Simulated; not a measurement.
**CuF2: density, localisation and related maps**

Input

```
crystal:
  lattice:
    - [3.3437118241, 3.53e-08, 0.0285883464]
    - [4.72e-08, 4.5233773199, 4.24e-08]
    - [-2.7580321366, 1.4e-08, 4.527620093]
  atoms:
    - { symbol: Cu, position: [0.0, 0.0, 0.0], spin: 0.82 }
    - { symbol: Cu, position: [0.0, 0.5, 0.5], spin: -0.82 }
    - { symbol: F, position: [0.2473773611, 0.3012140716, 0.2905115391] }
    - { symbol: F, position: [0.7526226365, 0.8012140851, 0.20948846] }
    - { symbol: F, position: [0.7526226389, 0.6987859284, 0.7094884609] }
    - { symbol: F, position: [0.2473773635, 0.1987859149, 0.79051154] }
basis:
  ecutwfc: 500
  ecutrho_ratio: 4
kpoints:
  mp_grid: { grid: [10, 6, 6] }
  band_path:
    path:
      - [0.0, 0.0, 0.0]
      - [0.0, 0.5, 1.0e-08]
      - [0.0, 0.5, 0.50000001]
      - [0.0, 0.0, 0.5]
      - [0.0, 0.0, 0.0]
      - [-0.5, -1.0e-08, 0.5]
      - [-0.5, 0.49999999, 0.50000001]
      - [0.0, 0.5, 1.0e-08]
      - [-0.5, 0.49999999, 1.0e-08]
      - [-0.5, -1.0e-08, 0.0]
      - [0.0, 0.0, 0.0]
    npoints: 14
hamiltonian:
  xc: r2scan
scf:
  occupations: { method: gaussian, width: 0.05 }
  n_extra_bands: 21
output:
  forces: true
  stress: true
  eigenvalues: true
  populations: true
  dos: { projected: true, de: 0.02, nscf_kmesh: { grid: [15, 9, 9] } }
  bader: true
  write_density: true
  write_potential: true
  elf: true
  volumetric_format: npy
magnetization:
  spin_polarized: true
checkpoint:
  read: start.run
  write: ck
  compress: false
  write_wavefunctions: false
  write_every: 100000
```

Run with:

```sh
dft run input.yaml --threads 4 --pin off --max-ram 7168MiB --backend cpu --events-out ev --progress --plain --runs-dir out
```

Below, planes, directions and counts refer to the cell of the magnetic structure (a = 3.34 Å, b = 4.52 Å, c = 4.59 Å, α = 90.00°, β = 97.81°, γ = 90.00°).

Space group P2₁/c; started from the CuF2 prototype; spin-polarised.

Computed with DFT r2SCAN, scalar-relativistic, plane waves, PAW.

In a PAW calculation such maps are meaningful between the atoms, not at the nuclei.

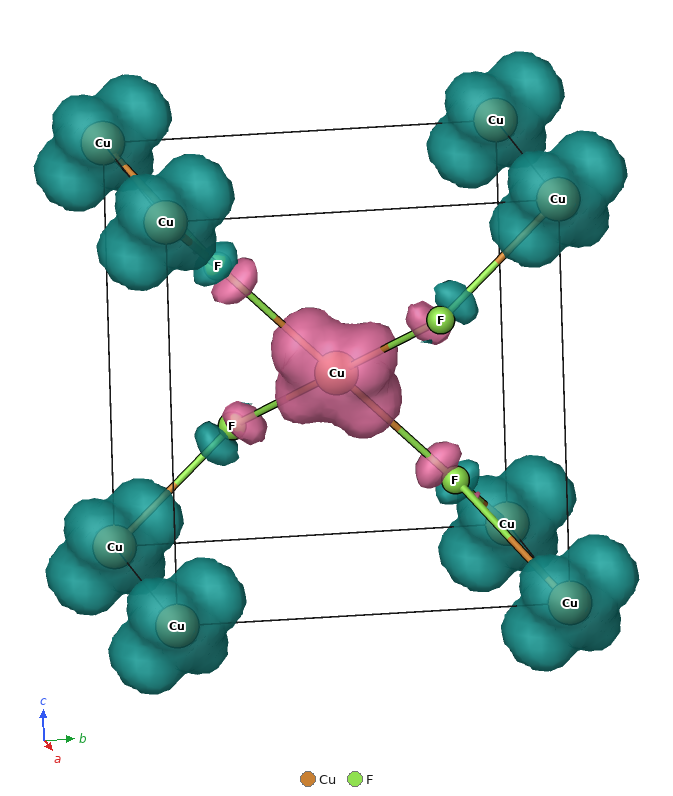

Figure 1. Isosurfaces of the spin density (up minus down) at +0.1 (teal) and −0.1 e/Å³ (pink), seen slightly off an axis. Sticks mark near contacts.

Question: Which atoms carry the moments, and with what signs?

Answer: The spin density sits on Cu: +0.7 μB and −0.7 μB in one cell of 6 atoms: antiferromagnetic in this solution, which needn't be the ground state, with some nearest magnetic neighbours parallel and some opposed. The cell of the calculation (6 atoms) carries 0.0 μB of net spin moment.

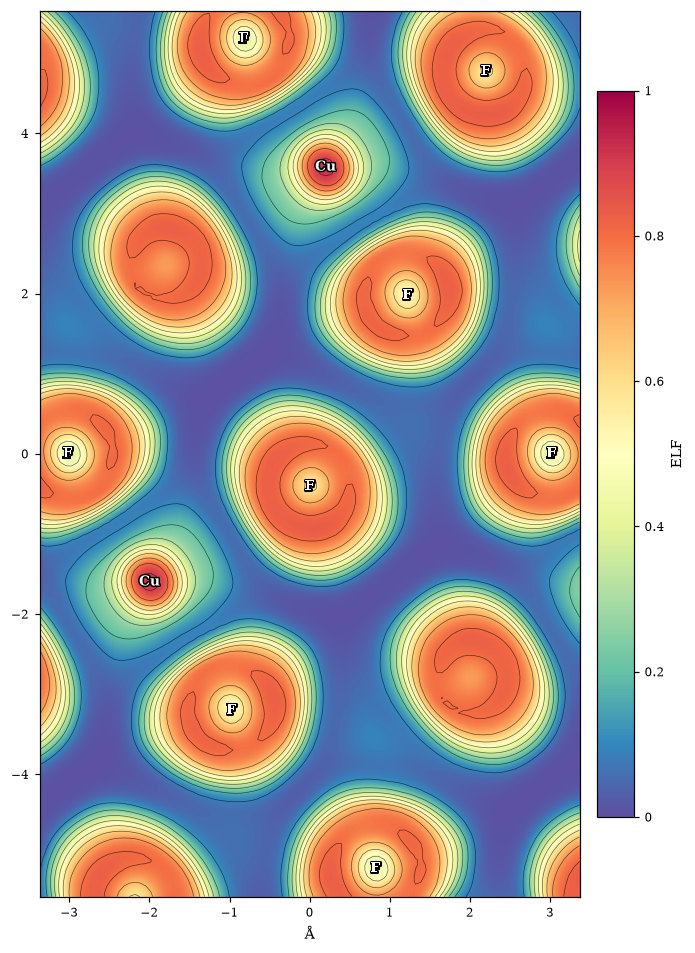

Figure 2. Electron localisation function on the (111) plane of the cell of the magnetic structure.

Question: Read the bonding off the picture.

Answer: The plane passes through Cu and F nuclei. Atoms just off the plane (F, 0.4 Å away) can leave unmarked features too. Cu–F (1.90 Å): the ELF peaks at about 0.80 in the valence shell of F, 0.6 Å from its nucleus, and is about 0.15 at the midpoint: no localised pair shows between them. The features right at Cu lie inside the PAW spheres, where the map follows smoothed inner orbitals and isn't to be read closely.

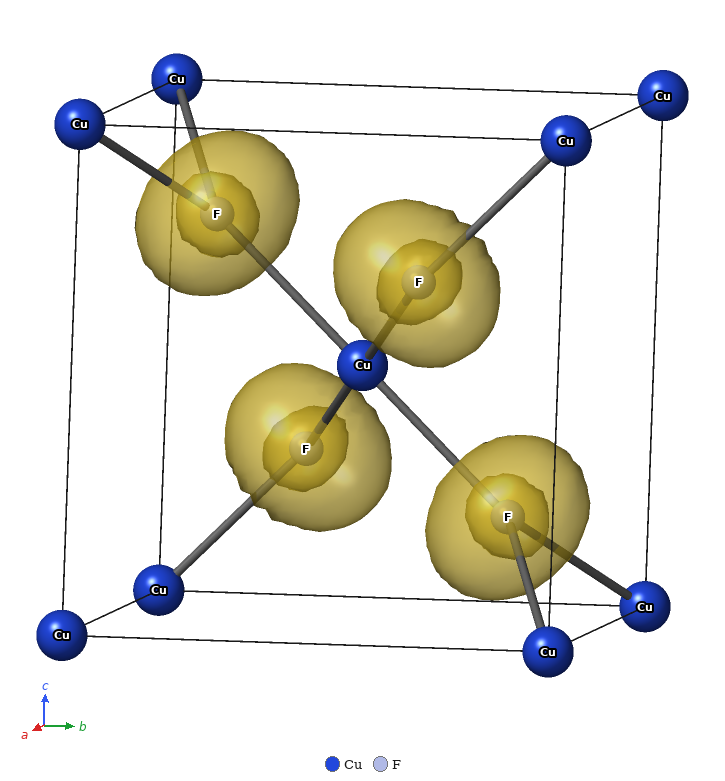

Figure 3. Isosurface of the electron localisation function at 0.75 (yellow), seen slightly off an axis. Core shells and regions of very low density are left out. Sticks mark near contacts.

Question: Identify the bonds, lone pairs and shells in this picture.

Answer: At this value the surface marks out four regions wrapped around F (the valence shell of each), counted in one cell of 6 atoms. Regions shared between cells count once.

Question: Which way does charge flow, and how much by Bader's partition?

Answer: Electrons move from Cu towards F. Bader charges: Cu +1.42 and F −0.71 e.

Question: Does the calculation make it a metal, or give it a gap?

Answer: It is gapped, with a Kohn–Sham gap of 1.3 eV on the k-point mesh (the band edges may lie off the mesh, which would make the gap smaller).

Run time: the run behind this (6 atoms in its input, 2 SCF iterations) needed 1.9 min of wall time on 4 threads of Arm Neoverse V2, with a peak memory of 2.4 GiB. The host was shared, and the program was a development build.
